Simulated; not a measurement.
## Electronic structure of CoSi in real space

```yaml
crystal:
  lattice:
    - [2.78541, 0.00000, 0.00000]
    - [0.00000, 2.78541, 0.00000]
    - [0.00000, 0.00000, 2.78541]
  atoms:
    - { symbol: Co, position: [0.00000, 0.00000, 0.00000] }
    - { symbol: Si, position: [0.50000, 0.50000, 0.50000] }
```

Space group Pm-3m; a structure taken from a database or generated by program, which may or may not match a known phase; spin-polarised.

These are results of DFT PBE, scalar-relativistic, plane waves, PAW, not measurements.

In a PAW calculation such maps are meaningful between the atoms, not at the nuclei.

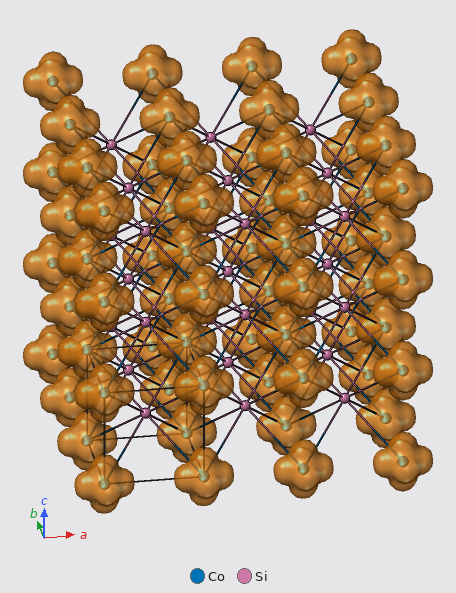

Figure 1. Isosurface of the magnetisation density (up minus down) at +0.08 e/Å³ (orange), seen at an oblique angle. Sticks mark near contacts.

> Describe the spin distribution.

The largest spin moments sit on Co: +0.6 μB in one cell of 2 atoms: parallel main moments, as the calculation's own cell holds one site of this kind. The cell of the calculation (2 atoms) carries 0.6 μB of net spin moment.

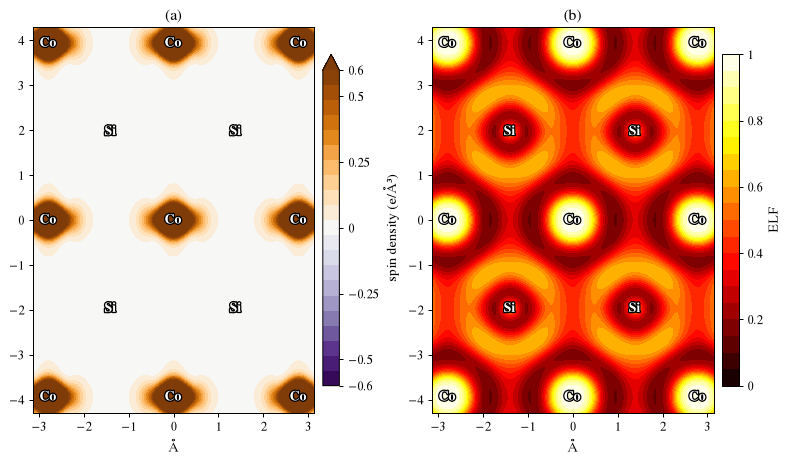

Figure 2. (a) magnetisation density (up minus down); (b) electron localisation function on the (011) plane of the conventional cell.

> Describe what can be read from this map.

The section cuts through Co and Si sites.
Co–Si (2.41 Å): the ELF peaks at about 0.65 in the valence shell of Si, 0.9 Å from its nucleus, and is about 0.45 at the midpoint.
The features right at Co lie inside the PAW spheres, where the map follows smoothed inner orbitals and isn't to be read closely.

> Metal or insulator at this level of theory?

It is gapless in this calculation (a metal or semimetal).

> How much charge does the calculation move between the atoms?

Electrons move from Si towards Co. Bader charges: Co −0.39 and Si +0.39 e.

The run behind this (2 atoms in its input, 2 SCF iterations) took 41 s of wall time on one thread of Arm Neoverse V1, with a peak memory of 0.44 GiB. Launch command: `dft run input.yaml --threads 1 --pin off --max-ram 2560MiB --backend cpu --events-out ev --progress --plain --runs-dir out`. The host was shared, and the program was a development build.
